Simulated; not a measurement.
## Geometry relaxation, with input and output: In16SeO23 (part 3 of 3)

In16SeO23 (defect cell, 40 atoms in the cell); DFT PBE, scalar-relativistic, plane waves, PAW, no spin polarisation; cutoff 420 eV, 2×2×2 k-mesh, Gaussian smearing of 0.02 eV. The structure derives from a Materials Project entry. It belongs to a series of runs on one base structure; here: Se_O, charge +0, atoms relaxed at the host's cell.

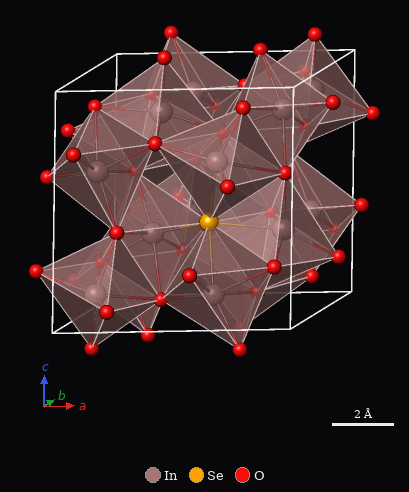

Figure 1. The geometry at step 3 of the log (polyhedral view of the cell of the calculation, seen slightly off an axis; polyhedra are completed across the faces of the cell).

### Output, continued
```
--- Relaxed structure (6 steps of the walk, 6 accepted, 0 SCFs on fresh bases) ---
  F+E_penalty+E_count = -108085.74512722 eV   max|allowed force component| = 2.575e-2 eV/Å
  atoms:
    - { symbol: In, position: [0.6442756902085776, 0.6367481920034074, 0.6417917395906357] }
    - { symbol: In, position: [0.1442949349663742, 0.1396054441944112, 0.645607680188386] }
    - { symbol: In, position: [0.14177341108889868, 0.6568556261560431, 0.13552089104879023] }
    - { symbol: In, position: [0.639344747040171, 0.13787841762155967, 0.12693176665139466] }
    - { symbol: In, position: [0.8644791089512094, 0.8431443738439566, 0.8582265889111009] }
    - { symbol: In, position: [0.3543923198116138, 0.3603945558055888, 0.8557050650336255] }
    - { symbol: In, position: [0.35820826040936415, 0.8632518079965925, 0.3557243097914224] }
    - { symbol: In, position: [0.8730682333486053, 0.3621215823784403, 0.3606552529598289] }
    - { symbol: In, position: [0.31721195811607505, 0.37624761668080786, 0.34887379656484885] }
    - { symbol: In, position: [0.855515667849331, 0.8618069308190527, 0.3583556637834117] }
    - { symbol: In, position: [0.8653573849541708, 0.3634241426257157, 0.8592903320117917] }
    - { symbol: In, position: [0.3610846477095717, 0.8518663224241031, 0.8555154996734036] }
    - { symbol: In, position: [0.14070966798820814, 0.13657585737428443, 0.13464261504582917] }
    - { symbol: In, position: [0.6416443362165883, 0.6381930691809474, 0.1444843321506692] }
    - { symbol: In, position: [0.651126203435151, 0.12375238331919225, 0.6827880418839247] }
    - { symbol: In, position: [0.14448450032659627, 0.6481336775758967, 0.6389153522904281] }
    - { symbol: Se, position: [0.5867607051574744, 0.25, 0.41323929484252536] }
    - { symbol: O, position: [0.10224148759038454, 0.7521090241385956, 0.39538857361862323] }
    - { symbol: O, position: [0.10362932911077333, 0.2500000000000001, 0.8963706708892265] }
    - { symbol: O, position: [0.6046114263813768, 0.7478909758614045, 0.8977585124096155] }
    - { symbol: O, position: [0.23811267369554528, 0.4016780931665762, 0.602992316577859] }
    - { symbol: O, position: [0.7563065105458124, 0.8902179255339806, 0.607960418509643] }
    - { symbol: O, position: [0.7533992619384182, 0.3985670563047001, 0.09901427349254927] }
    - { symbol: O, position: [0.2535663051527662, 0.8990928873278161, 0.09772252844444623] }
    - { symbol: O, position: [0.3920395814903567, 0.6097820744660194, 0.24369348945418734] }
    - { symbol: O, position: [0.9009857265074506, 0.10143294369529998, 0.24660073806158173] }
    - { symbol: O, position: [0.9022774715555536, 0.600907112672184, 0.7464336948472334] }
    - { symbol: O, position: [0.3970076834221406, 0.09832190683342373, 0.7618873263044545] }
    - { symbol: O, position: [0.40218715591922, 0.7499999999999999, 0.5978128440807795] }
    - { symbol: O, position: [0.9041393325304654, 0.2507096010693848, 0.6084708873552915] }
    - { symbol: O, position: [0.8971147134379378, 0.7500000000000003, 0.10288528656206264] }
    - { symbol: O, position: [0.39152911264470813, 0.24929039893061533, 0.09586066746953437] }
    - { symbol: O, position: [0.6045497951609583, 0.39742334621885467, 0.7645088079191737] }
    - { symbol: O, position: [0.10545128107443547, 0.8957528442625289, 0.750780445754723] }
    - { symbol: O, position: [0.09400483594810821, 0.4077604711407632, 0.22946495676471798] }
    - { symbol: O, position: [0.6017442532850299, 0.893443453379861, 0.24387550453080992] }
    - { symbol: O, position: [0.7561244954691899, 0.606556546620139, 0.3982557467149697] }
    - { symbol: O, position: [0.23549119208082606, 0.10257665378114539, 0.3954502048390414] }
    - { symbol: O, position: [0.24921955424527675, 0.6042471557374712, 0.8945487189255641] }
    - { symbol: O, position: [0.770535043235282, 0.09223952885923681, 0.9059951640518915] }
```

### Trajectory as extended XYZ (Å, eV, eV/Å), 5 of the 6 frames kept, from step=1 to step=6
```
40
Lattice="-5.5752 -3.2189 4.9190 5.5752 -3.2189 4.9190 0.0000 6.4377 4.9190" Properties=species:S:1:pos:R:3:forces:R:3 step=1 energy=-108082.38745
In    0.0000    0.0000    9.4858    0.0385  -0.0031   0.1363
In    0.0000    3.2189    4.5668    0.0564   0.0724   0.0229
In    2.7876   -1.6094    4.5668    0.0368  -0.0803   0.0556
In   -2.7876   -1.6094    4.5668   -1.9443  -3.3739  -3.8288
In    0.0000    0.0000   12.6498   -0.0880  -0.0083  -0.0556
In    0.0000    3.2189    7.7308    0.0345   0.0851  -0.0229
In    2.7876   -1.6094    7.7308   -0.0219   0.0318  -0.1363
In   -2.7876   -1.6094    7.7308   -1.9497  -3.3708   3.8288
In    0.0000    0.0000    5.2713    7.4584   0.6725  -3.1378
In    0.0000   -3.2189   10.1903   -0.1586   0.0354  -0.0372
In   -2.7876    1.6094   10.1903   -0.0027  -0.0779   0.0845
In    2.7876    1.6094   10.1903    0.0333   0.0144   0.0126
In    0.0000    0.0000    2.1073   -0.0661  -0.0413  -0.0845
In    0.0000   -3.2189    7.0263    0.1099  -0.1197   0.0372
In   -2.7876    1.6094    7.0263   -3.1468   6.7954   3.1378
In    2.7876    1.6094    7.0263   -0.0042   0.0361  -0.0126
Se   -1.9609   -0.1775    6.1488   -0.2820  -0.4885   0.0000
O     3.6143   -0.1775    6.1488   -0.0087  -0.0019  -0.0104
O     0.8267    4.6508    6.1488    0.0288   0.0498   0.0000
O     0.8267    1.4319   11.0678    0.0027  -0.0085   0.0104
O     0.8267    1.7870    6.1488    0.1892   0.1118   0.0028
O     0.8267   -1.4319   11.0678   -0.1771   0.1340   0.0234
O    -1.9609   -3.0413    6.1488    0.0539  -0.5188  -0.0206
O     3.6143   -3.0413    6.1488   -0.0043   0.0081   0.0088
O     1.1342   -1.6094    6.1488    0.2046  -0.0864  -0.0234
O    -4.4410   -1.6094    6.1488   -0.4763  -0.2127   0.0206
O    -1.6534    0.0000   11.0678    0.0091   0.0003  -0.0088
O    -1.6534    3.2189    6.1488    0.0022   0.2198  -0.0028
O     1.9609    0.1775    8.6083   -0.0114  -0.0198   0.0000
O    -3.6143    0.1775    8.6083   -0.3453   0.0980   0.4362
O    -0.8267   -4.6508    8.6083    0.0020   0.0035   0.0000
O    -0.8267   -1.4319    3.6893    0.2576  -0.2501  -0.4362
O    -1.1342    1.6094    8.6083    0.0897   0.0689   0.1839
O     4.4410    1.6094    8.6083    0.0043   0.0058  -0.0087
O     1.6534    0.0000    3.6893   -0.0024   0.1169   0.0505
O     1.6534   -3.2189    8.6083   -0.2277   0.0828  -0.2439
O    -0.8267   -1.7870    8.6083    0.1855  -0.1558   0.2439
O    -0.8267    1.4319    3.6893    0.0148   0.1121  -0.1839
O     1.9609    3.0413    8.6083    0.0029   0.0066   0.0087
O    -3.6143    3.0413    8.6083    0.1024   0.0563  -0.0505
40
Lattice="-5.5752 -3.2189 4.9190 5.5752 -3.2189 4.9190 0.0000 6.4377 4.9190" Properties=species:S:1:pos:R:3:forces:R:3 step=2 energy=-108085.11760
In   -0.0005    0.0017    9.4886   -0.0967  -0.0145  -0.0763
In   -0.0018    3.2228    4.5693   -0.0511   0.0758  -0.0153
In    2.7947   -1.6181    4.5692    0.4609  -0.6419   0.2090
In   -2.8309   -1.6853    4.4696   -0.2356  -0.3779  -0.8878
In   -0.0110    0.0018   12.6474   -0.7864   0.0782  -0.2090
In    0.0043    3.2193    7.7282    0.0912  -0.0063   0.0153
In    2.7893   -1.6090    7.7280    0.0358  -0.0909   0.0763
In   -2.8317   -1.6849    7.8279   -0.2095  -0.3930   0.8878
In    0.1778    0.0152    5.1932    1.4813   0.1641  -0.3851
In   -0.0038   -3.2203   10.1914    0.1742  -0.0159   0.0547
In   -2.7897    1.6046   10.1944    0.1956  -0.3722   0.4619
In    2.7863    1.6139   10.1887    0.0366   0.1246  -0.1158
In   -0.0031   -0.0042    2.1032   -0.4201  -0.0168  -0.4619
In    0.0007   -3.2229    7.0252   -0.1009   0.1429  -0.0547
In   -2.8634    1.7710    7.1044   -0.5985   1.3649   0.3851
In    2.7921    1.6105    7.0279    0.0896   0.0940   0.1158
Se   -1.9523   -0.1627    6.1488    0.3154   0.5463   0.0000
O     3.6130   -0.1777    6.1483   -0.1194   0.0367  -0.0900
O     0.8274    4.6520    6.1488    0.0607   0.1052   0.0000
O     0.8272    1.4307   11.0683    0.0915  -0.0851   0.0900
O     0.8477    1.8047    6.1474    0.2912   0.1536  -0.0323
O     0.8018   -1.4205   11.0680   -0.2569   0.2136   0.0706
O    -1.9662   -3.0553    6.1504   -0.0421  -0.5276  -0.0035
O     3.6140   -3.0419    6.1498   -0.0218  -0.0101  -0.0435
O     1.1565   -1.6253    6.1486    0.3134  -0.1157  -0.0706
O    -4.4505   -1.6210    6.1472   -0.4359  -0.3003   0.0035
O    -1.6537   -0.0006   11.0668    0.0021  -0.0239   0.0435
O    -1.6486    3.2459    6.1502   -0.0126   0.3290   0.0323
O     1.9605    0.1768    8.6083   -0.0001  -0.0002   0.0000
O    -3.6254    0.1804    8.6245   -0.3014   0.0503   0.4365
O    -0.8263   -4.6500    8.6083   -0.0525  -0.0910   0.0000
O    -0.8187   -1.4401    3.6730    0.1943  -0.2358  -0.4365
O    -1.1329    1.6185    8.6191    0.0317   0.2257   0.2317
O     4.4403    1.6099    8.6087    0.0024   0.0633  -0.0242
O     1.6603   -0.0333    3.6789    0.1363  -0.3139  -0.0446
O     1.6431   -3.2196    8.5946   -0.2312  -0.0467  -0.2881
O    -0.8221   -1.7963    8.6220    0.0752  -0.2235   0.2881
O    -0.8195    1.4376    3.6785    0.1796   0.1403  -0.2317
O     1.9617    3.0409    8.6079    0.0536   0.0337   0.0242
O    -3.6466    3.0306    8.6186   -0.3400  -0.0389   0.0446
40
Lattice="-5.5752 -3.2189 4.9190 5.5752 -3.2189 4.9190 0.0000 6.4377 4.9190" Properties=species:S:1:pos:R:3:forces:R:3 step=3 energy=-108085.68864
In   -0.0286    0.0137    9.4832    0.0587  -0.0458  -0.0870
In   -0.0315    3.2372    4.5810    0.0020   0.0042  -0.0440
In    2.8582   -1.6938    4.5677    0.0962   0.1289   0.1137
In   -2.8189   -1.6674    4.4419    0.0893  -0.1790  -0.1254
In   -0.1083    0.0189   12.6489    0.0635   0.1478  -0.1137
In    0.0316    3.2008    7.7166    0.0026   0.0038   0.0440
In    2.8138   -1.6274    7.7334   -0.0690   0.0279   0.0870
In   -2.8221   -1.6655    7.8557   -0.1997  -0.0122   0.1254
In    0.3037    0.0174    5.1460    0.3344  -0.0719  -0.0565
In    0.0218   -3.2241   10.2129    0.1142   0.0032   0.0522
In   -2.7983    1.5690   10.2473   -0.0478   0.0296   0.0972
In    2.7552    1.6191   10.1786   -0.2183  -0.1247  -0.0015
In   -0.0296   -0.0294    2.0503    0.0495  -0.0266  -0.0972
In   -0.0154   -3.2026    7.0037   -0.0543   0.1005  -0.0522
In   -2.9244    1.8811    7.1516   -0.2295   0.2536   0.0565
In    2.8122    1.5862    7.0381    0.0012  -0.2514   0.0015
Se   -1.8945   -0.0624    6.1488    0.0347   0.0602   0.0000
O     3.6155   -0.1967    6.1304   -0.0449   0.0662   0.1170
O     0.8207    4.6404    6.1488   -0.0236  -0.0408   0.0000
O     0.8095    1.4233   11.0862    0.0798  -0.0058  -0.1170
O     0.9134    1.8268    6.1144   -0.0878  -0.0276   0.0217
O     0.7392   -1.3764   11.0957    0.1195  -0.1750   0.0313
O    -1.9950   -3.0980    6.1652    0.1879   0.1582   0.0285
O     3.5950   -3.0721    6.1507    0.0874   0.0483  -0.0308
O     1.2260   -1.6575    6.1209   -0.2113   0.0160  -0.0313
O    -4.4731   -1.6673    6.1324    0.0431   0.2418  -0.0285
O    -1.6704   -0.0321   11.0660   -0.0019   0.0998   0.0308
O    -1.6623    3.3138    6.1832    0.0200  -0.0898  -0.0217
O     1.9487    0.1564    8.6083   -0.0134  -0.0233   0.0000
O    -3.6597    0.1986    8.6795    0.1521  -0.0937  -0.1598
O    -0.8125   -4.6262    8.6083   -0.1215  -0.2104   0.0000
O    -0.7858   -1.4607    3.6181   -0.1572   0.0849   0.1598
O    -1.1537    1.6752    8.6720    0.0757   0.0250   0.0155
O     4.4104    1.6158    8.6256   -0.0104  -0.0405  -0.0064
O     1.7318   -0.1028    3.6205    0.0297  -0.1837   0.0061
O     1.6165   -3.2305    8.5472    0.1119   0.0152   0.0612
O    -0.8184   -1.8247    8.6694   -0.0428   0.1045  -0.0612
O    -0.7600    1.4480    3.6256   -0.0162   0.0780  -0.0155
O     1.9817    3.0180    8.5910   -0.0299  -0.0293   0.0064
O    -3.7425    3.0578    8.6771   -0.1740  -0.0661  -0.0061
40
Lattice="-5.5752 -3.2189 4.9190 5.5752 -3.2189 4.9190 0.0000 6.4377 4.9190" Properties=species:S:1:pos:R:3:forces:R:3 step=5 energy=-108085.74513
In   -0.0420    0.0082    9.4584   -0.0033   0.0090   0.0257
In   -0.0261    3.2424    4.5723    0.0028  -0.0010   0.0022
In    2.8717   -1.6982    4.5951    0.0042  -0.0019  -0.0006
In   -2.7958   -1.6846    4.4476   -0.0032   0.0114  -0.0067
In   -0.1189    0.0284   12.6215   -0.0037   0.0027   0.0006
In    0.0335    3.2080    7.7253   -0.0023   0.0019  -0.0022
In    2.8157   -1.6417    7.7582    0.0094   0.0016  -0.0257
In   -2.8486   -1.6541    7.8500    0.0115   0.0030   0.0067
In    0.3291    0.0138    5.1273   -0.0076  -0.0117   0.0059
In    0.0351   -3.2208   10.2103   -0.0188   0.0029  -0.0050
In   -2.7984    1.5766   10.2713    0.0053   0.0105   0.0009
In    2.7362    1.6033   10.1749    0.0010  -0.0011  -0.0016
In   -0.0230   -0.0258    2.0263    0.0065   0.0098  -0.0009
In   -0.0192   -3.1895    7.0063    0.0119  -0.0148   0.0050
In   -2.9402    1.9014    7.1703   -0.0063  -0.0124  -0.0059
In    2.8080    1.5618    7.0418   -0.0014   0.0003   0.0016
Se   -1.8775   -0.0331    6.1488    0.0079   0.0137   0.0000
O     3.6232   -0.2046    6.1475    0.0064  -0.0048   0.0075
O     0.8161    4.6323    6.1488    0.0028   0.0048   0.0000
O     0.7988    1.4260   11.0691   -0.0073   0.0032  -0.0075
O     0.9119    1.8225    6.1133   -0.0093   0.0074   0.0059
O     0.7466   -1.3861   11.0899   -0.0077  -0.0012  -0.0107
O    -1.9783   -3.0706    6.1536   -0.0096  -0.0140  -0.0077
O     3.5990   -3.0811    6.1507    0.0066   0.0015   0.0089
O     1.2140   -1.6559    6.1267    0.0028  -0.0073   0.0107
O    -4.4577   -1.6391    6.1440   -0.0073  -0.0153   0.0077
O    -1.6802   -0.0332   11.0659   -0.0020   0.0065  -0.0089
O    -1.6652    3.3104    6.1843    0.0111  -0.0044  -0.0059
O     1.9391    0.1398    8.6083    0.0036   0.0062   0.0000
O    -3.6430    0.1999    8.6738   -0.0062  -0.0003   0.0035
O    -0.8202   -4.6395    8.6083   -0.0028  -0.0048   0.0000
O    -0.7930   -1.4456    3.6238    0.0028  -0.0055  -0.0035
O    -1.1548    1.6965    8.6894    0.0104   0.0049   0.0044
O     4.4061    1.6106    8.6181    0.0021  -0.0021   0.0040
O     1.7493   -0.1379    3.5969    0.0116  -0.0092  -0.0038
O     1.6263   -3.2428    8.5545   -0.0036  -0.0027  -0.0034
O    -0.8339   -1.8224    8.6621   -0.0006  -0.0045   0.0034
O    -0.7410    1.4576    3.6082   -0.0010   0.0115  -0.0044
O     1.9794    3.0117    8.5985   -0.0029   0.0008  -0.0040
O    -3.7817    3.0554    8.7006   -0.0138   0.0054   0.0038
40
Lattice="-5.5752 -3.2189 4.9190 5.5752 -3.2189 4.9190 0.0000 6.4377 4.9190" Properties=species:S:1:pos:R:3:forces:R:3 step=6 energy=-108085.74513
In   -0.0420    0.0082    9.4584   -0.0033   0.0090   0.0257
In   -0.0261    3.2424    4.5723    0.0028  -0.0010   0.0023
In    2.8717   -1.6982    4.5951    0.0041  -0.0019  -0.0006
In   -2.7958   -1.6846    4.4476   -0.0032   0.0115  -0.0068
In   -0.1189    0.0284   12.6215   -0.0037   0.0026   0.0006
In    0.0335    3.2080    7.7253   -0.0023   0.0019  -0.0023
In    2.8157   -1.6417    7.7582    0.0094   0.0017  -0.0257
In   -2.8486   -1.6541    7.8500    0.0115   0.0030   0.0068
In    0.3291    0.0138    5.1273   -0.0076  -0.0116   0.0059
In    0.0351   -3.2208   10.2103   -0.0188   0.0029  -0.0050
In   -2.7984    1.5766   10.2713    0.0053   0.0105   0.0009
In    2.7362    1.6033   10.1749    0.0010  -0.0011  -0.0016
In   -0.0230   -0.0258    2.0263    0.0065   0.0099  -0.0009
In   -0.0192   -3.1895    7.0063    0.0119  -0.0149   0.0050
In   -2.9402    1.9014    7.1703   -0.0063  -0.0124  -0.0059
In    2.8080    1.5618    7.0418   -0.0015   0.0003   0.0016
Se   -1.8775   -0.0331    6.1488    0.0079   0.0137   0.0000
O     3.6232   -0.2046    6.1475    0.0064  -0.0047   0.0076
O     0.8161    4.6323    6.1488    0.0028   0.0048   0.0000
O     0.7988    1.4260   11.0691   -0.0073   0.0032  -0.0076
O     0.9119    1.8225    6.1133   -0.0093   0.0074   0.0059
O     0.7466   -1.3861   11.0899   -0.0078  -0.0012  -0.0107
O    -1.9783   -3.0706    6.1536   -0.0096  -0.0140  -0.0077
O     3.5990   -3.0811    6.1507    0.0066   0.0015   0.0089
O     1.2140   -1.6559    6.1267    0.0028  -0.0073   0.0107
O    -4.4577   -1.6391    6.1440   -0.0073  -0.0153   0.0077
O    -1.6802   -0.0332   11.0659   -0.0020   0.0065  -0.0089
O    -1.6652    3.3104    6.1843    0.0110  -0.0043  -0.0059
O     1.9391    0.1398    8.6083    0.0036   0.0062   0.0000
O    -3.6430    0.1999    8.6738   -0.0062  -0.0003   0.0035
O    -0.8202   -4.6395    8.6083   -0.0027  -0.0047   0.0000
O    -0.7930   -1.4456    3.6238    0.0028  -0.0055  -0.0035
O    -1.1548    1.6965    8.6894    0.0105   0.0049   0.0044
O     4.4061    1.6106    8.6181    0.0021  -0.0021   0.0040
O     1.7493   -0.1379    3.5969    0.0116  -0.0092  -0.0038
O     1.6263   -3.2428    8.5545   -0.0036  -0.0027  -0.0034
O    -0.8339   -1.8224    8.6621   -0.0006  -0.0045   0.0034
O    -0.7410    1.4576    3.6082   -0.0010   0.0115  -0.0044
O     1.9794    3.0117    8.5985   -0.0029   0.0007  -0.0040
O    -3.7817    3.0554    8.7006   -0.0138   0.0054   0.0038
```

Timing: the PBE relaxation behind this (40 atoms in its input) took 74 s of wall time on 8 threads of Arm Neoverse V1, with a peak memory of 2 GiB. The command was `dft run input.yaml --threads 8 --pin off --max-ram 16384MiB --backend cpu --events-out ev --progress --plain --runs-dir out`. The machine was shared, and the program was a development build.
